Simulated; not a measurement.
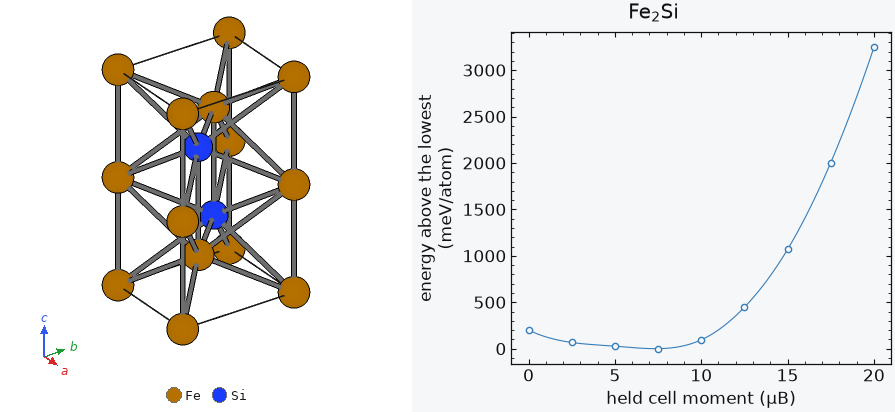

Plotted: energy above the lowest against held cell moment for Fe₂Si, space group P-3m1 (No. 164). The conventional cell is drawn beside the plot.

Cell as given: a = 4.052 Å, b = 4.052 Å, c = 5.085 Å, α = 90.00°, β = 90.00°, γ = 120.00°; 6 atoms.

How it was computed, with an electronic-structure code: fixed-spin-moment curve at fixed atoms: the total collinear moment of the cell is held, energies count from the lowest point of the curve; plane-wave DFT of a periodic cell. Level: PBE, collinear spin.

```csv
setting,value
cell charge,0 e
exact exchange fraction,0
potentials,PAW default
wave cutoff,420 eV
k mesh,12x12x8
k shift,none
occupation rule,Gaussian
occupation width,0.1 eV
```

Where is the energy above the lowest lowest, and are there other minima?

Answer. The lowest computed point is at held cell moment 7.5 μB (0 meV/atom), and no other minimum shows.

Caveats: one run started without moments.

The computed values:

| held cell moment (μB) | energy above the lowest (meV/atom) |
| --- | --- |
| 0.0 | 200 |
| 2.5 | 67 |
| 5.0 | 27 |
| 7.5 | 0 |
| 10.0 | 95 |
| 12.5 | 446 |
| 15.0 | 1069 |
| 17.5 | 2003 |
| 20.0 | 3244 |

Run times: 9 timed runs behind this (PBE single point; inputs of 6 atoms) needed 37 s to 1.9 min of wall time each (median 88 s), on one thread of Arm Neoverse V1. Launch command: `dft run input.yaml --threads 1 --pin off --max-ram 2560MiB --backend cpu --events-out ev --progress --plain --runs-dir out`. The hosts were shared with other jobs. The program was a development build.
